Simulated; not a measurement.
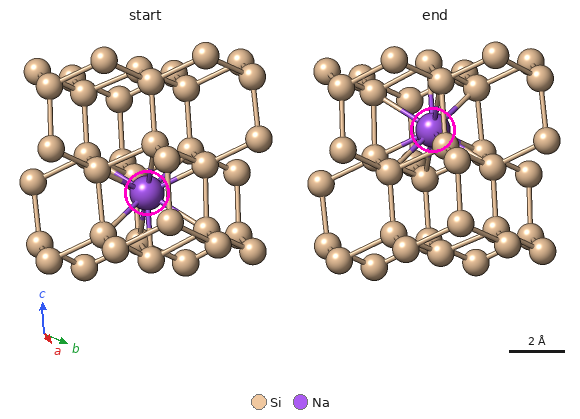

The two relaxed end points of a path for a defect cell of composition NaSi$_{32}$ (cell charge +1) (33 atoms in the cell). The picture is a ball-and-stick view of the atoms within 5.4 Å of the middle of the path, seen slightly off an axis. The moving atom is ringed, with any periodic copies. Bonds to atoms that aren't drawn are left out.

Theory: DFT LDA, scalar-relativistic, plane waves, PAW.

Set-up: plane-wave cutoff 420 eV; k-point mesh 2 × 2 × 2; Gaussian smearing 0.02 eV; 5 movable images; climbing image.

Question: Predict the minimum-energy path and its barrier.

Answer: The two ends have the same energy, and the highest point, image 3, lies 1.22 eV above the start. The Na atom travels furthest, 2.34 Å from end to end, along +c, on a straight line. At the highest image its nearest neighbour (Si) is 2.42 Å away, against 2.48 Å at the start, and the surrounding atoms stand up to 0.10 Å off the mean of their end positions. The band is converged.

Energies of the converged images:

| image | path (Å) | E (eV) |
| --- | --- | --- |
| 0 | 0.00 | 0.000 |
| 1 | 0.42 | 0.297 |
| 2 | 0.84 | 0.914 |
| 3 | 1.26 | 1.218 |
| 4 | 1.68 | 0.914 |
| 5 | 2.09 | 0.297 |
| 6 | 2.51 | 0.000 |

The geometry at the top of the path:

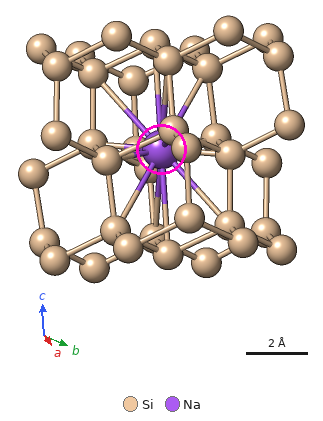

Limits of the set-up: the cell is charged, on a uniform background, and energies carry no finite-size correction.

The run took 2.1 min on 8 threads of Intel(R) Xeon(R) Platinum 8259CL CPU @ 2.50GHz (Skylake/Cascade Lake) (shared host), peak memory 3 GiB.
